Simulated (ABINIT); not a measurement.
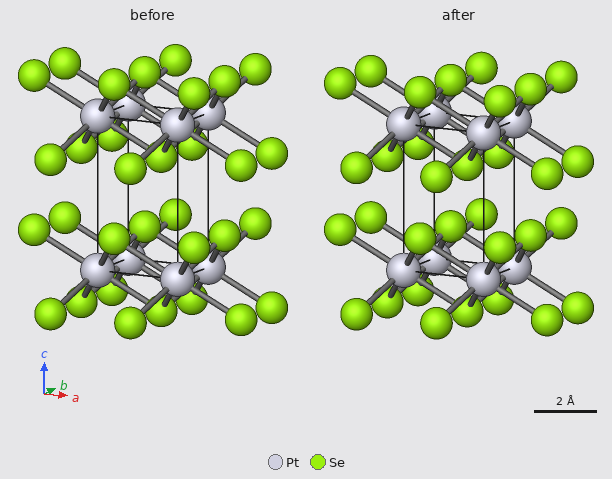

The structure of solid PtSe$_{2}$ (set up in P-3m1) before (left) and after (right) a relaxation, at one scale.

The picture is a ball-and-stick view of the cell of the calculation, seen slightly off an axis.

The run lets cell and atoms move.

Theory: ABINIT 10.8.3, Kohn-Sham DFT of a periodic cell, LDA, PseudoDojo NC SR LDA v0.4.1 standard.

Input file:
```
# Pseudopotentials
pp_dirpath "./"
pseudos "Pt.upf, Se.upf"

# Structure
acell 3*1.0 Angstrom
rprim
     3.7240000000     0.0000000000     0.0000000000
    -1.8620000000     3.2250786037     0.0000000000
     0.0000000000     0.0000000000     5.0620000000
ntypat 2
znucl 78 34
natom 3
typat 1 2 2
chkprim 0
chksymtnons 0
tolsym 1.0e-6
xred
            0.0            0.0            0.0
            2/3            1/3            3/4
            1/3            2/3            1/4

# Plane-wave basis
ecut 43.0
ecutsm 0.5

# k points
kptopt 1
ngkpt 6 6 4
nshiftk 1
shiftk 0.0 0.0 0.0

# Exchange and correlation
ixc 7

# Bands and occupations
nband 30
occopt 3
tsmear 0.05 eV

# SCF cycle
nstep 80
tolvrs 1.0e-12

# Output
iomode 3
prteig 0
prtebands 0
prtwf 0
prtden 0

# Relaxation
ionmov 2
optcell 2
ntime 50
tolmxf 2.0e-5
dilatmx 1.08
```

Run as
```bash
abinit run.abi > log 2>&1
```

### Describe what moved and what it gained.

The run was cut off at its time limit before the relaxation converged, so the last structure is only a point on the way. The largest moves relative to the cell, 0.073 Å, are those of Se atoms. Pt stays in place. Cell: a = b 3.724 → 3.723 Å (0.0 %), c 5.062 → 4.800 Å (−5.2 %). Volume −5.2 %. The space group stays P-3m1 (No. 164). The energy falls by 32.9 meV per cell of the calculation in 5 geometry steps. Largest force component: 0.18 eV/Å at the start, 0.033 eV/Å at the end. The pressure goes from −0.55 to 0.51 GPa. At step 2 the optimiser overshot: the energy rose above the start, and later steps came back. The run took 25 min on 1 thread of Arm Neoverse V2, with other jobs on the host, peak memory 0.16 GiB.

Limits of the set-up: without a dispersion correction the spacing of layers or molecules that only dispersion holds together is unreliable.
